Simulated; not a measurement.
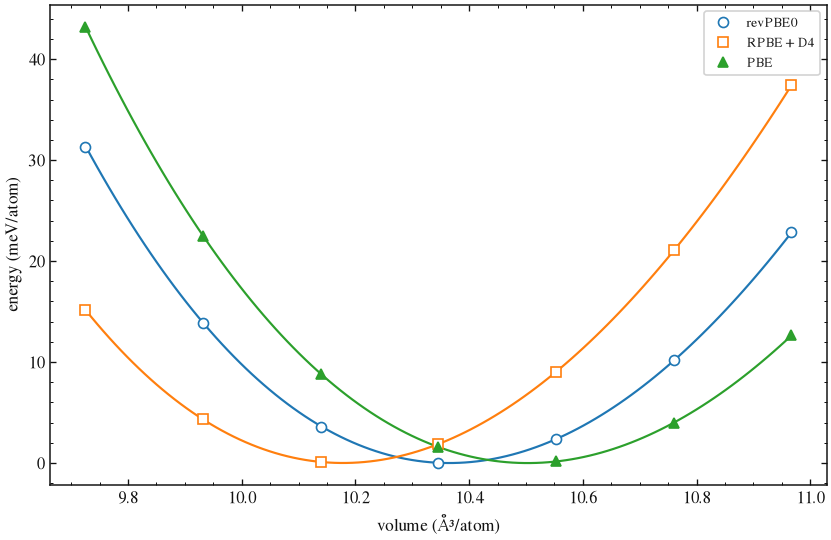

Method: plane-wave DFT, no spin polarisation; energies at scaled volumes of the given cell, shape and fractions fixed, counted from the fit's minimum, third-order Birch-Murnaghan fit. All runs: no spin polarisation.

- occupations: Fermi–Dirac
- smearing width: 0.05 eV

Energy against volume, with one curve for each functional, for SiC (space group F-43m).

Settings that differ: revPBE0: density cutoff 1680 eV, wave cutoff 420 eV, k mesh 5×5×5, potentials built-in PAW; RPBE + D4: density cutoff 1680 eV, wave cutoff 420 eV, k mesh 10×10×10, potentials built-in PAW; PBE: density cutoff 3200 eV, wave cutoff 800 eV, k mesh 10×10×10, potentials unnamed-code-PAW-accurate.

The fitted equilibrium volumes, smallest first, are RPBE + D4 10.178, revPBE0 10.365, PBE 10.503 Å³/atom. The fitted bulk moduli, smallest first, are PBE 212.1, RPBE + D4 223.0, revPBE0 229.6 GPa.

Keep in mind: coarse k mesh (revPBE0); the functional was run on potentials made for another functional (revPBE0, RPBE + D4).

Cost: 24 timed runs behind this (inputs of 2 atoms) took 0.95 to 27 s of wall time each (median 2.5 s), on 2 threads of Arm Neoverse V1. For example: RPBE+D4 single point (7 runs), 0.95 to 1.2 s each; revPBE0 equation of state, 27 s. Each time covers all that its run computed. The hosts were shared, so the times are rough. The program was a development build.
